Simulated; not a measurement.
# ZrN: response properties

The task, for ZrN: follow the modes with volume, compute the optical spectrum and estimate band transport.

Method: DFT PBEsol, scalar-relativistic, plane waves, PAW.

2 further runs of the same task are left out: 2 set aside as unsound or not needed.

### Step 1. The system as given

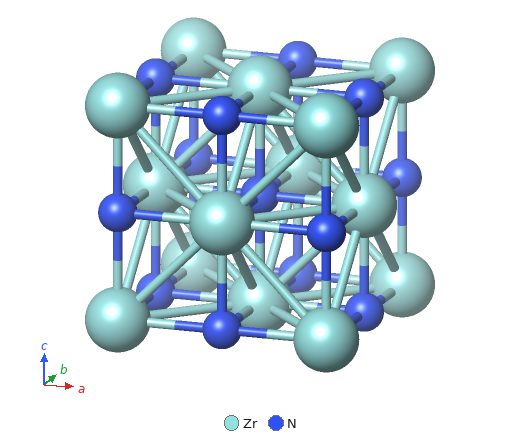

Start, viewed slightly off an axis; zirconium light teal, nitrogen blue. Atoms on the faces are drawn again on the opposite ones. The cell drawn here is the conventional one.

Coordinates:

```
CELL_PARAMETERS angstrom
0.00000 2.27654 2.27654
2.27654 0.00000 2.27654
2.27654 2.27654 0.00000
ATOMIC_POSITIONS crystal
Zr 0.00000 0.00000 0.00000
N 0.50000 0.50000 0.50000
```

It is the result of an earlier relaxation at this level (volume 11.80 Å³/atom; gap on the mesh: none (metal)).

### Step 2. Phonons at Γ, at rest

input.yaml

```yaml
crystal:
  lattice:
    - [0.0, 2.276540574, 2.276540574]
    - [2.276540574, 0.0, 2.276540574]
    - [2.276540574, 2.276540574, 0.0]
  atoms:
    - { symbol: Zr, position: [0.0, 0.0, 0.0] }
    - { symbol: "N", position: [0.5, 0.5, 0.5] }
basis:
  ecutwfc: 420
kpoints:
  mp_grid: { grid: [16, 16, 16] }
hamiltonian:
  xc: pbesol
scf:
  occupations: { method: fermi_dirac, width: 0.15 }
output:
  eigenvalues: true
phonons:
  method: dfpt
  eigenvectors: true
```

On the command line:

```sh
> dft run input.yaml --threads 1 --pin off --max-ram 3072MiB --backend cpu --events-out ev --progress --plain --runs-dir out
```

What it wrote (excerpt; [...] marks lines left out):

```text
Warning: RAYON_NUM_THREADS=1 ignored (pool sized by the plan → 1); use --threads N
[...]
Pseudopotentials: kind: paw
Pseudopotential: Zr, paw, valence charge 12, recommended cutoff 420 eV (normal), Zr.paw
Pseudopotential: N, paw, valence charge 5, recommended cutoff 420 eV (normal), N.paw
Functional definition: PBEsol
[...]
Crystal: 2 atoms, lattice volume = 23.597 Å³
Basis set: ecut = 420 eV, 459 PW (Γ), exchange–correlation on 48×48×48 points (8 copies of the dense FFT grid, shifted against one another)
Bands: 13, of which v1, the nominal top of the filled ones, is band 9 counted from 1 (8 counted from 0)
Symmetry: 48 space group operations
k-points: 349 of 4096 (irreducible under 8 space group operations, time reversal used)
[...]
SCF iter   1: F=—  HF=-4511.007098 eV  |F-HF|=—  |Δ(HF+E_count)|=         —  Δρ=1.16e-2  dr2=3.24e-2  ethr=1.77e-3  ⟨swp⟩=5.0  Hψ=21776  notcnv=0
[...]
SCF iter   7: F=-4510.999215 eV  HF=-4510.999215 eV  |F-HF|=0.00e0  |Δ(HF+E_count)|=  1.00e-11  Δρ=4.78e-8  dr2=2.21e-13  ethr=1.00e-12  ⟨swp⟩=5.2  Hψ=17409  notcnv=0
[...]
SCF converged after 7 iterations
Free energy (F): -4510.999215 eV
[...]
E sigma→0 (E₀):  -4510.975866 eV
Entropy (-TS):   -0.046697 eV (-23.349 meV/atom)
Fermi energy:    17.915550 eV
[...]
--- Band table (eV; the first three rows and the last of 349) ---
  k-point 0: bands = ["-31.4701", "-9.0961", "-9.0961", "-9.0961", "1.6167", "15.2594", "15.2594", "15.2594", "17.4941", "17.4941", "17.4941", "19.5413", "19.5413"]
[...]
--- Phonons (Γ-DFPT): 2 representative perturbations + reference, on 349 of 4096 k-points (Σ response iterations 6) ---
  k mesh reduced under 8 symmetry operations, with k and −k counted as one. Each operation leaves every solved perturbation unchanged. A smaller set is not used because it would not reduce the number of displacements times k-points to solve
  ASR residual: 6.558e-4 → 0.000e0 eV/Å²; symmetrization residual: 1.919e-7 eV/Å²
  ASR residual per site (eV/Å²): 6.56e-4 1.39e-4
  Γ frequencies (cm⁻¹): 0.00 0.00 0.00 498.68 498.68 498.68
  non-analytic LO–TO correction: not included (Born effective charges unavailable; polar crystals: no LO–TO splitting at Γ)
```

It took 13 s on 1 thread of AMD EPYC 9R45 (Zen 5), shared host; peak memory 0.7 GiB.

Optical levels at the zone centre, without the three acoustic modes (i: imaginary):

```csv
cm⁻¹,modes
499,3
```

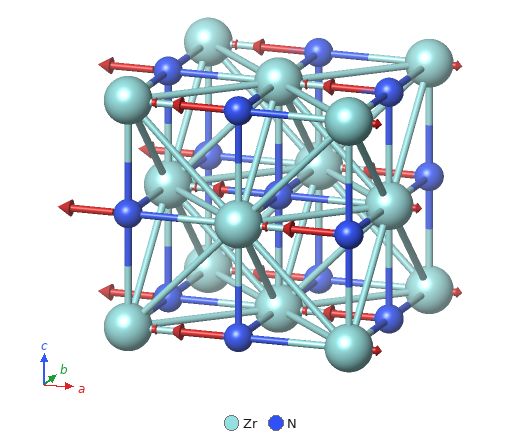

Displacements in the lowest optical mode (499 cm⁻¹), as red arrows in proportion to each atom's move. It is one member of a degenerate level, so its direction within the level is arbitrary.

### Step 3. The cell at 0.98 of its volume

input.yaml

```yaml
crystal:
  lattice:
    - [0.0, 2.2612613178, 2.2612613178]
    - [2.2612613178, 0.0, 2.2612613178]
    - [2.2612613178, 2.2612613178, 0.0]
  atoms:
    - { symbol: Zr, position: [0.0, 0.0, 0.0] }
    - { symbol: "N", position: [0.5, 0.5, 0.5] }
basis:
  ecutwfc: 420
kpoints:
  mp_grid: { grid: [16, 16, 16] }
hamiltonian:
  xc: pbesol
scf:
  occupations: { method: fermi_dirac, width: 0.15 }
output:
  forces: true
  stress: true
  eigenvalues: true
```

On the command line:

```sh
> dft run input.yaml --threads 1 --pin off --max-ram 3072MiB --backend cpu --events-out ev --progress --plain --runs-dir out
```

What it wrote (excerpt; [...] marks lines left out):

```text
Warning: RAYON_NUM_THREADS=1 ignored (pool sized by the plan → 1); use --threads N
[...]
[... 4 set-up lines as earlier in the session ...]
[...]
Crystal: 2 atoms, lattice volume = 23.125 Å³
Basis set: ecut = 420 eV, 459 PW (Γ), exchange–correlation on 48×48×48 points (8 copies of the dense FFT grid, shifted against one another)
Bands: 13, of which v1, the nominal top of the filled ones, is band 9 counted from 1 (8 counted from 0)
[... 1 set-up line as earlier in the session ...]
Space group: Fm-3m (ITA 225), of the structure as read, at distance tolerance 2.8e-5 Å
k-points: 145 of 4096
[...]
SCF iter   1: F=—  HF=-4510.998944 eV  |F-HF|=—  |Δ(HF+E_count)|=         —  Δρ=1.17e-2  dr2=3.24e-2  ethr=1.77e-3  ⟨swp⟩=5.0  Hψ=9106  notcnv=0
[...]
SCF iter   6: F=-4510.991060 eV  HF=-4510.991060 eV  |F-HF|=2.46e-11  |Δ(HF+E_count)|=   4.38e-9  Δρ=8.99e-7  dr2=5.30e-11  ethr=9.38e-11  ⟨swp⟩=2.0  Hψ=6099  notcnv=0
[...]
SCF converged after 6 iterations
Free energy (F): -4510.991060 eV
[...]
E sigma→0 (E₀):  -4510.968268 eV
Entropy (-TS):   -0.045584 eV (-22.792 meV/atom)
Fermi energy:    18.302950 eV
[...]
--- Forces (eV/Å), atoms counted from 1 ---
  atom   1  Zr    -0.00000000     0.00000000     0.00000000
  atom   2  N      0.00000000     0.00000000     0.00000000
[...]
--- Stress (GPa, compression-positive) ---
        5.663935       0.000000       0.000000
       -0.000000       5.663935      -0.000000
        0.000000       0.000000       5.663935
  P = ⅓ Tr σ = 5.6639 GPa (56.639 kbar)
--- Band table (eV; the first three rows and the last of 145) ---
  k-point 0: bands = ["-31.0301", "-8.6332", "-8.6332", "-8.6332", "1.9185", "15.6184", "15.6184", "15.6184", "17.8706", "17.8706", "17.8706", "19.9743", "19.9743"]
[...]
```

It took 1.3 s on 1 thread of AMD EPYC 9R45 (Zen 5), shared host; peak memory 0.39 GiB.

### Step 4. Changing settings: mixing.algorithm broyden, mixing.beta 0.7

Changes to input.yaml since step 3:

```diff
@@ -16,5 +16,6 @@
   occupations: { method: fermi_dirac, width: 0.15 }
+  mixing: { algorithm: broyden, beta: 0.7 }
 output:
   forces: true
+  eigenvalues: true
   stress: true
-  eigenvalues: true
```

On the command line:

```sh
> dft run input.yaml --threads 1 --pin off --max-ram 3072MiB --backend cpu --events-out ev --progress --plain --runs-dir out
```

What it wrote (excerpt; [...] marks lines left out):

```text
Warning: RAYON_NUM_THREADS=1 ignored (pool sized by the plan → 1); use --threads N
[...]
[... 4 set-up lines as earlier in the session ...]
[...]
Crystal: 2 atoms, lattice volume = 23.125 Å³
Basis set: ecut = 420 eV, 459 PW (Γ), exchange–correlation on 48×48×48 points (8 copies of the dense FFT grid, shifted against one another)
Bands: 13, of which v1, the nominal top of the filled ones, is band 9 counted from 1 (8 counted from 0)
[... 2 set-up lines as earlier in the session ...]
k-points: 145 of 4096
[...]
SCF iter   1: F=—  HF=-4510.998943 eV  |F-HF|=—  |Δ(HF+E_count)|=         —  Δρ=1.17e-2  dr2=3.24e-2  ethr=1.77e-3  ⟨swp⟩=5.0  Hψ=9106  notcnv=0
[...]
SCF converged after 6 iterations
Stability not checked: this state was not tested for a lower state beside it, because the mixer in use, unlike msr1, does not test its closes by its own steps (another_mixer; see scf.mixing.algorithm and scf.lower_state_search)
Free energy (F): -4510.991060 eV
[...]
E sigma→0 (E₀):  -4510.968268 eV
Entropy (-TS):   -0.045584 eV (-22.792 meV/atom)
Fermi energy:    18.302946 eV
[...]
--- Forces (eV/Å), atoms counted from 1 ---
  atom   1  Zr    -0.00000000     0.00000000    -0.00000000
  atom   2  N      0.00000000    -0.00000000     0.00000000
[...]
--- Stress (GPa, compression-positive) ---
        5.663853      -0.000000      -0.000000
       -0.000000       5.663853      -0.000000
        0.000000       0.000000       5.663853
  P = ⅓ Tr σ = 5.6639 GPa (56.639 kbar)
--- Band table (eV; the first three rows and the last of 145) ---
  k-point 0: bands = ["-31.0301", "-8.6332", "-8.6332", "-8.6332", "1.9185", "15.6184", "15.6184", "15.6184", "17.8706", "17.8706", "17.8706", "19.9743", "19.9743"]
[...]
```

It took 1.4 s on 1 thread of AMD EPYC 9R45 (Zen 5), shared host; peak memory 0.38 GiB.

```csv
run,ending,energy change,pressure (GPa),gap (eV),force (eV/Å),cycles,time
step 3,converged,0,5.7,0.00,0.00,6,1.3 s
variant,converged,0.0 meV/atom,5.7,0.00,0.00,6,1.4 s
```

Energy and cycle count are those of the reference, so the change (mixing) left the result and the number of cycles as they were.

### Step 5. Phonons at Γ at 0.98 V

Changes to input.yaml since step 3:

```diff
@@ -17,4 +17,5 @@
 output:
-  forces: true
-  stress: true
   eigenvalues: true
+phonons:
+  method: dfpt
+  eigenvectors: true
```

On the command line:

```sh
> dft run input.yaml --threads 1 --pin off --max-ram 3072MiB --backend cpu --events-out ev --progress --plain --runs-dir out
```

What it wrote (excerpt; [...] marks lines left out):

```text
Warning: RAYON_NUM_THREADS=1 ignored (pool sized by the plan → 1); use --threads N
[...]
[... 4 set-up lines as earlier in the session ...]
[...]
Crystal: 2 atoms, lattice volume = 23.125 Å³
Basis set: ecut = 420 eV, 459 PW (Γ), exchange–correlation on 48×48×48 points (8 copies of the dense FFT grid, shifted against one another)
Bands: 13, of which v1, the nominal top of the filled ones, is band 9 counted from 1 (8 counted from 0)
[... 1 set-up line as earlier in the session ...]
k-points: 349 of 4096 (irreducible under 8 space group operations, time reversal used)
[...]
SCF iter   1: F=—  HF=-4510.998911 eV  |F-HF|=—  |Δ(HF+E_count)|=         —  Δρ=1.17e-2  dr2=3.23e-2  ethr=1.77e-3  ⟨swp⟩=5.0  Hψ=21883  notcnv=0
[...]
SCF converged after 7 iterations
Free energy (F): -4510.991060 eV
[...]
E sigma→0 (E₀):  -4510.968268 eV
Entropy (-TS):   -0.045584 eV (-22.792 meV/atom)
Fermi energy:    18.302948 eV
[...]
--- Band table (eV; the first three rows and the last of 349) ---
  k-point 0: bands = ["-31.0301", "-8.6332", "-8.6332", "-8.6332", "1.9185", "15.6184", "15.6184", "15.6184", "17.8706", "17.8706", "17.8706", "19.9743", "19.9743"]
[...]
--- Phonons (Γ-DFPT): 2 representative perturbations + reference, on 349 of 4096 k-points (Σ response iterations 6) ---
  k mesh reduced under 8 symmetry operations, with k and −k counted as one. Each operation leaves every solved perturbation unchanged. A smaller set is not used because it would not reduce the number of displacements times k-points to solve
  ASR residual: 5.247e-4 → 0.000e0 eV/Å²; symmetrization residual: 1.157e-7 eV/Å²
  ASR residual per site (eV/Å²): 5.25e-4 1.25e-4
  Γ frequencies (cm⁻¹): 0.00 0.00 0.00 518.59 518.59 518.59
  non-analytic LO–TO correction: not included (Born effective charges unavailable; polar crystals: no LO–TO splitting at Γ)
```

It took 13 s on 1 thread of AMD EPYC 9R45 (Zen 5), shared host; peak memory 0.7 GiB.

The optical modes at Γ, the three translations left out (i: imaginary):

```csv
cm⁻¹,meV,modes
519,64.3,3
```

### Step 6. The cell at 1.02 of its volume

input.yaml

```yaml
crystal:
  lattice:
    - [0.0, 2.291617441, 2.291617441]
    - [2.291617441, 0.0, 2.291617441]
    - [2.291617441, 2.291617441, 0.0]
  atoms:
    - { symbol: Zr, position: [0.0, 0.0, 0.0] }
    - { symbol: "N", position: [0.5, 0.5, 0.5] }
basis:
  ecutwfc: 420
kpoints:
  mp_grid: { grid: [16, 16, 16] }
hamiltonian:
  xc: pbesol
scf:
  occupations: { method: fermi_dirac, width: 0.15 }
output:
  forces: true
  stress: true
  eigenvalues: true
```

On the command line:

```sh
> dft run input.yaml --threads 1 --pin off --max-ram 3072MiB --backend cpu --events-out ev --progress --plain --runs-dir out
```

What it wrote (excerpt; [...] marks lines left out):

```text
Warning: RAYON_NUM_THREADS=1 ignored (pool sized by the plan → 1); use --threads N
[...]
[... 4 set-up lines as earlier in the session ...]
[...]
Crystal: 2 atoms, lattice volume = 24.069 Å³
Basis set: ecut = 420 eV, 459 PW (Γ), exchange–correlation on 48×48×48 points (8 copies of the dense FFT grid, shifted against one another)
Bands: 13, of which v1, the nominal top of the filled ones, is band 9 counted from 1 (8 counted from 0)
[... 1 set-up line as earlier in the session ...]
Space group: Fm-3m (ITA 225), of the structure as read, at distance tolerance 2.9e-5 Å
k-points: 145 of 4096
[...]
SCF iter   1: F=—  HF=-4510.999746 eV  |F-HF|=—  |Δ(HF+E_count)|=         —  Δρ=1.16e-2  dr2=3.33e-2  ethr=1.77e-3  ⟨swp⟩=5.0  Hψ=9064  notcnv=0
[...]
SCF iter   6: F=-4510.991633 eV  HF=-4510.991633 eV  |F-HF|=1.55e-11  |Δ(HF+E_count)|=   3.33e-9  Δρ=1.09e-6  dr2=1.15e-10  ethr=9.23e-11  ⟨swp⟩=2.0  Hψ=6098  notcnv=0
[...]
SCF converged after 6 iterations
Free energy (F): -4510.991633 eV
[...]
E sigma→0 (E₀):  -4510.967718 eV
Entropy (-TS):   -0.047830 eV (-23.915 meV/atom)
Fermi energy:    17.541182 eV
[...]
--- Forces (eV/Å), atoms counted from 1 ---
  atom   1  Zr    -0.00000000     0.00000000     0.00000000
  atom   2  N      0.00000000    -0.00000000    -0.00000000
[...]
--- Stress (GPa, compression-positive) ---
       -5.088955       0.000000      -0.000000
        0.000000      -5.088955      -0.000000
        0.000000       0.000000      -5.088955
  P = ⅓ Tr σ = -5.0890 GPa (-50.890 kbar)
--- Band table (eV; the first three rows and the last of 145) ---
  k-point 0: bands = ["-31.8967", "-9.5434", "-9.5434", "-9.5434", "1.3283", "14.9139", "14.9139", "14.9139", "17.1301", "17.1301", "17.1301", "19.1231", "19.1231"]
[...]
```

It took 1.3 s on 1 thread of AMD EPYC 9R45 (Zen 5), shared host; peak memory 0.39 GiB.

### Step 7. Variant: xc_grid 2, dr2_threshold 1.0e-11

Changes to input.yaml since step 6:

```diff
@@ -10,2 +10,3 @@
   ecutwfc: 420
+  xc_grid: 2
 kpoints:
@@ -16,5 +17,6 @@
   occupations: { method: fermi_dirac, width: 0.15 }
+  convergence: { dr2_threshold: 1.0e-11 }
 output:
   forces: true
+  eigenvalues: true
   stress: true
-  eigenvalues: true
```

On the command line:

```sh
> dft run input.yaml --threads 1 --pin off --max-ram 3072MiB --backend cpu --events-out ev --progress --plain --runs-dir out
```

What it wrote (excerpt; [...] marks lines left out):

```text
Warning: RAYON_NUM_THREADS=1 ignored (pool sized by the plan → 1); use --threads N
[...]
[... 4 set-up lines as earlier in the session ...]
[...]
Crystal: 2 atoms, lattice volume = 24.069 Å³
Basis set: ecut = 420 eV, 459 PW (Γ), exchange–correlation on 48×48×48 points (8 copies of the dense FFT grid, shifted against one another)
Bands: 13, of which v1, the nominal top of the filled ones, is band 9 counted from 1 (8 counted from 0)
[... 2 set-up lines as earlier in the session ...]
k-points: 145 of 4096
[...]
SCF iter   1: F=—  HF=-4510.999746 eV  |F-HF|=—  |Δ(HF+E_count)|=         —  Δρ=1.16e-2  dr2=3.33e-2  ethr=1.77e-3  ⟨swp⟩=5.0  Hψ=9064  notcnv=0
[...]
SCF iter   7: F=-4510.991633 eV  HF=-4510.991633 eV  |F-HF|=9.09e-13  |Δ(HF+E_count)|=  1.82e-11  Δρ=6.91e-8  dr2=5.32e-13  ethr=1.00e-12  ⟨swp⟩=5.1  Hψ=7607  notcnv=0
[...]
SCF converged after 7 iterations
Free energy (F): -4510.991633 eV
[...]
E sigma→0 (E₀):  -4510.967718 eV
Entropy (-TS):   -0.047830 eV (-23.915 meV/atom)
Fermi energy:    17.541178 eV
[...]
--- Forces (eV/Å), atoms counted from 1 ---
  atom   1  Zr    -0.00000000     0.00000000    -0.00000000
  atom   2  N      0.00000000    -0.00000000     0.00000000
[...]
--- Stress (GPa, compression-positive) ---
       -5.088956       0.000000      -0.000000
       -0.000000      -5.088956       0.000000
        0.000000       0.000000      -5.088956
  P = ⅓ Tr σ = -5.0890 GPa (-50.890 kbar)
--- Band table (eV; the first three rows and the last of 145) ---
  k-point 0: bands = ["-31.8967", "-9.5434", "-9.5434", "-9.5434", "1.3283", "14.9139", "14.9139", "14.9139", "17.1301", "17.1301", "17.1301", "19.1230", "19.1230"]
[...]
```

It took 1.4 s on 1 thread of AMD EPYC 9R45 (Zen 5), shared host; peak memory 0.39 GiB.

```csv
run,ending,energy change,pressure (GPa),gap (eV),force (eV/Å),cycles,time
step 6,converged,0,-5.1,0.00,0.00,6,1.3 s
variant,converged,0.0 meV/atom,-5.1,0.00,0.00,7,1.4 s
```

The changed convergence setting doesn't alter the result here (within 0.5 meV/atom). Cost: 7 SCF cycles against 6.

### Step 8. Phonons at Γ at 1.02 V

Changes to input.yaml since step 6:

```diff
@@ -17,4 +17,5 @@
 output:
-  forces: true
-  stress: true
   eigenvalues: true
+phonons:
+  method: dfpt
+  eigenvectors: true
```

On the command line:

```sh
> dft run input.yaml --threads 1 --pin off --max-ram 3072MiB --backend cpu --events-out ev --progress --plain --runs-dir out
```

What it wrote (excerpt; [...] marks lines left out):

```text
Warning: RAYON_NUM_THREADS=1 ignored (pool sized by the plan → 1); use --threads N
[...]
[... 4 set-up lines as earlier in the session ...]
[...]
Crystal: 2 atoms, lattice volume = 24.069 Å³
Basis set: ecut = 420 eV, 459 PW (Γ), exchange–correlation on 48×48×48 points (8 copies of the dense FFT grid, shifted against one another)
Bands: 13, of which v1, the nominal top of the filled ones, is band 9 counted from 1 (8 counted from 0)
[... 1 set-up line as earlier in the session ...]
k-points: 349 of 4096 (irreducible under 8 space group operations, time reversal used)
[...]
SCF iter   1: F=—  HF=-4510.999729 eV  |F-HF|=—  |Δ(HF+E_count)|=         —  Δρ=1.16e-2  dr2=3.33e-2  ethr=1.77e-3  ⟨swp⟩=5.0  Hψ=21758  notcnv=0
[...]
SCF converged after 7 iterations
Free energy (F): -4510.991633 eV
[...]
E sigma→0 (E₀):  -4510.967718 eV
Entropy (-TS):   -0.047830 eV (-23.915 meV/atom)
Fermi energy:    17.541179 eV
[...]
--- Band table (eV; the first three rows and the last of 349) ---
  k-point 0: bands = ["-31.8967", "-9.5434", "-9.5434", "-9.5434", "1.3283", "14.9139", "14.9139", "14.9139", "17.1301", "17.1301", "17.1301", "19.1230", "19.1230"]
[...]
--- Phonons (Γ-DFPT): 2 representative perturbations + reference, on 349 of 4096 k-points (Σ response iterations 6) ---
  k mesh reduced under 8 symmetry operations, with k and −k counted as one. Each operation leaves every solved perturbation unchanged. A smaller set is not used because it would not reduce the number of displacements times k-points to solve
  ASR residual: 5.106e-4 → 0.000e0 eV/Å²; symmetrization residual: 5.236e-7 eV/Å²
  ASR residual per site (eV/Å²): 5.11e-4 1.22e-4
  Γ frequencies (cm⁻¹): 0.00 0.00 0.00 479.24 479.24 479.24
  non-analytic LO–TO correction: not included (Born effective charges unavailable; polar crystals: no LO–TO splitting at Γ)
```

It took 14 s on 1 thread of AMD EPYC 9R45 (Zen 5), shared host; peak memory 0.71 GiB.

The optical modes at Γ, the three translations left out (i: imaginary):

```csv
cm⁻¹,THz,modes
479,14.37,3
```

### Step 9. How the modes move with volume

γ = −d ln ν / d ln V from the cells at 0.98 and 1.02 of the volume, modes matched by rank (crossings can mismatch them); frequencies in cm⁻¹:

```csv
0.98 V,V,1.02 V,γ
519,499,479,1.97
```

The strained cells stand under 5.66 and -5.09 GPa, so B = −dP/d ln V ≈ 269 GPa.

(Part 1 of 2 ends here.)
